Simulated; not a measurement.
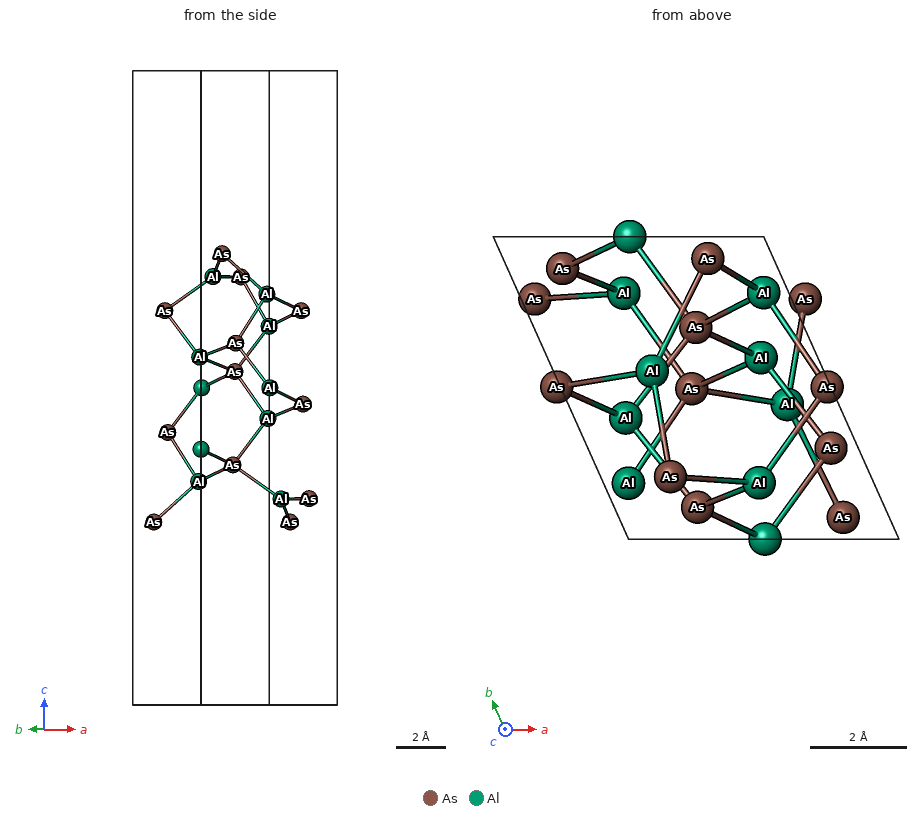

A ball-and-stick picture of a periodic slab, seen from the side and from above. The surface normal points up in side views; the box is the simulation cell.

The cell holds 9 Al, 10 As. The slab was cut from bulk AlAs (F-43m).

Are the two faces alike, and what ends them?

Answer. The top face ends in As, the bottom face in As. The two faces are alike.

What is the slab's thickness, atom centre to atom centre?

Answer. About 11 Å from the lowest to the highest atom, with about 15 Å of vacuum to the next image.

On which plane does the slab lie?

Answer. (2 1 0).

The cell started as a structure based on an entry of the Crystallography Open Database, from which, or from its relaxed cell, a slab was cut. The atoms were relaxed in a fixed cell with DFT PBEsol, scalar-relativistic, plane waves, PAW.

Timing: the PBEsol relaxation behind this (19 atoms in its input) took 3.3 min of wall time on 2 threads of AMD EPYC 9R45 (Zen 5), with a peak memory of 2 GiB. The host was shared with other jobs. The program was a development build.
